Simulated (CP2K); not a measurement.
# PbSe: 6 runs along one coordinate

System: PbSe (2 atoms in the cell).
Method: Kohn-Sham DFT of a periodic cell, PBEsol, GTH-PBE with UZH-TZVP basis, no spin polarisation (CP2K 2026.2).

The 6 runs differ only in the geometry, by an even scaling of the cell at fixed fractional positions. The structure derives from an entry of the Crystallography Open Database.

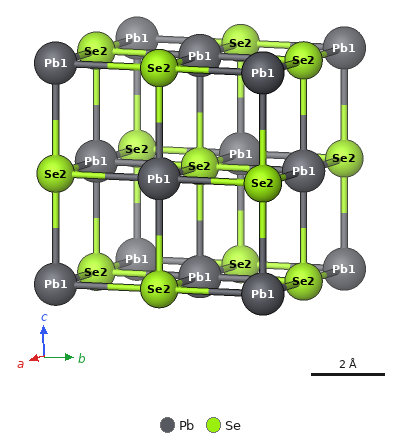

Figure 1. The structure of run 4 (ball-and-stick view of the cell 4 times as large as that of the calculation, set on its symmetry axes, seen slightly off an axis; atoms are numbered from 1 in the order of the input).

### Input of run 4
```
&GLOBAL
  PROJECT pbse_eos
  RUN_TYPE ENERGY_FORCE
  PRINT_LEVEL LOW
&END GLOBAL
&FORCE_EVAL
  METHOD QS
  STRESS_TENSOR ANALYTICAL
  &DFT
    BASIS_SET_FILE_NAME BASIS_MOLOPT_UZH
    POTENTIAL_FILE_NAME POTENTIAL_UZH
    WFN_RESTART_FILE_NAME previous-RESTART.kp
    &MGRID
      CUTOFF 450
      REL_CUTOFF 60
      NGRIDS 5
    &END MGRID
    &QS
      METHOD GPW
      EPS_DEFAULT 1.0E-10
    &END QS
    &KPOINTS
      SCHEME MONKHORST-PACK 8 8 8
      GAMMA_CENTERED T
      SYMMETRY T
      SYMMETRY_BACKEND SPGLIB
    &END KPOINTS
    &SCF
      SCF_GUESS RESTART
      EPS_SCF 1.0E-6
      MAX_SCF 100
      ADDED_MOS 10
      CHOLESKY OFF
      EPS_EIGVAL 1.0E-7
      &DIAGONALIZATION ON
        ALGORITHM STANDARD
      &END DIAGONALIZATION
      &MIXING ON
        METHOD BROYDEN_MIXING
        ALPHA 0.4
        BETA 1.5
        NBUFFER 8
      &END MIXING
      &SMEAR ON
        METHOD FERMI_DIRAC
        ELECTRONIC_TEMPERATURE [K] 580.226
      &END SMEAR
    &END SCF
    &XC
      &XC_FUNCTIONAL
        &GGA_X_PBE_SOL
        &END GGA_X_PBE_SOL
        &GGA_C_PBE_SOL
        &END GGA_C_PBE_SOL
      &END XC_FUNCTIONAL
    &END XC
    &PRINT
      &KPOINTS ON
      &END KPOINTS
      &MULLIKEN ON
      &END MULLIKEN
      &MO ON
        ENERGIES T
        OCCUPATION_NUMBERS T
        &EACH
          QS_SCF 0
        &END EACH
        ADD_LAST NUMERIC
      &END MO
    &END PRINT
  &END DFT
  &SUBSYS
    &CELL
      ABC 4.3570785601 4.3570785600 4.3570785601
      ALPHA_BETA_GAMMA 60.0000000003 60.0000000009 60.0000000004
      PERIODIC XYZ
    &END CELL
    &COORD
      SCALED
      Pb  0.0000000000 0.0000000000 0.0000000000
      Se  0.5000000000 0.5000000000 0.5000000000
    &END COORD
    &KIND Pb
      BASIS_SET TZVP-MOLOPT-PBE-GTH-q4
      POTENTIAL GTH-PBE-q4
    &END KIND
    &KIND Se
      BASIS_SET TZVP-MOLOPT-PBE-GTH-q6
      POTENTIAL GTH-PBE-q6
    &END KIND
    &PRINT
      &ATOMIC_COORDINATES ON
      &END ATOMIC_COORDINATES
      &CELL ON
      &END CELL
    &END PRINT
  &END SUBSYS
  &PRINT
    &FORCES ON
    &END FORCES
    &STRESS_TENSOR ON
    &END STRESS_TENSOR
  &END PRINT
&END FORCE_EVAL
```

Command:
```bash
OMP_NUM_THREADS=1 cp2k.psmp -i pbse_eos.inp -o pbse_eos.out
```

Run 2 has the same physical settings and fractional positions; its lattice vectors (Å) are:
```
   4.269914    0.000000    0.000000
   2.134957    3.697854    0.000000
   2.134957    1.232618    3.486370
```

### Results, with one run withheld

```tsv
run	volume per atom (Å³)	free energy per atom, from the lowest run given (meV)	pressure (GPa)	gap on the mesh (eV)
1	26.951	41.31	5.64	0.22
2	27.524	?	?	?
3	28.097	11.52	2.79	0.06
4	29.244	0.01	0.50	0.09
5	29.818	0.00	−0.48	0.15
6	30.391	3.34	−1.37	0.21
```

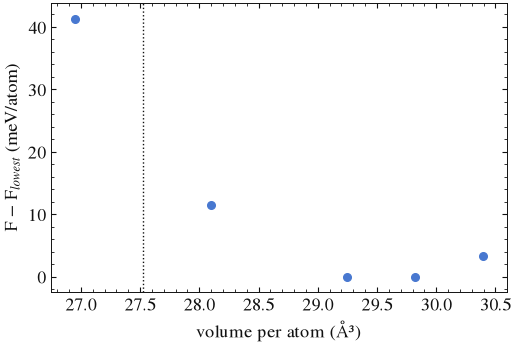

Figure 2. Free energy per atom of the runs given; the dotted line marks run 2.

What should run 2 give?

A cubic polynomial in V^(−2/3) (the Birch–Murnaghan form), fitted to the 5 runs given, misses them by at most 0.01 meV per atom. With x = V^(−2/3) − 0.10630 Å⁻², it reads F = 2.1003 + 3121.9 x + 9.6385e+05 x² + 1.5971e+06 x³ (meV per atom). At run 2 it gives 23.88 meV per atom, and the run itself gives 23.87. The slope of the fit gives a pressure −dF/dV of 4.14 GPa there, and the run prints 4.13 GPa. The fit has its minimum at 29.529 Å³ per atom, where V d²F/dV² gives 50.5 GPa: the bulk modulus at this level, since symmetry fixes the shape and the positions. The gap on the mesh lies between 0.06 eV (run 3) and 0.22 eV (run 1); run 2 has 0.14 eV. These are gaps of this functional on this mesh, which can miss the band edges; they aren't the measured gap.

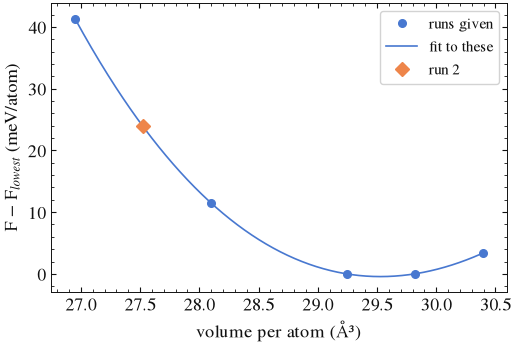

Figure 3. The fit and the withheld run.

### Some lines of the output (run 2)
```
[...]
 CELL| Volume [angstrom^3]:                                            55.048087
 CELL_REF| Volume [angstrom^3]:                                        55.048087
                        Smear method:                                FERMI_DIRAC
  Step     Update method      Time    Convergence         Total energy    Change
  Fermi energy:                                                 0.17118773970491
  Total energy:                                               -12.97633920772417
  Total energy (extrapolated to T->0):                        -12.97632475627898
 MO| E(Fermi):            0.171188 a.u.          4.658255 eV
 MO| Band gap:            0.216089 a.u.          5.880089 eV
 MO| Band gap:            0.259182 a.u.          7.052713 eV
 MO| Band gap:            0.255565 a.u.          6.954289 eV
 MO| Band gap:            0.225146 a.u.          6.126528 eV
 MO| Band gap:            0.209304 a.u.          5.695457 eV
```

Notes: Spin–orbit coupling is left out, which matters for Pb.

Time and hardware: 6 timed runs behind this (PBEsol single point; inputs of 2 atoms) needed 25 to 45 s of wall time each (median 36 s), on one thread of AMD EPYC 7R43 (Zen 3). The hosts were shared, so the times are rough.
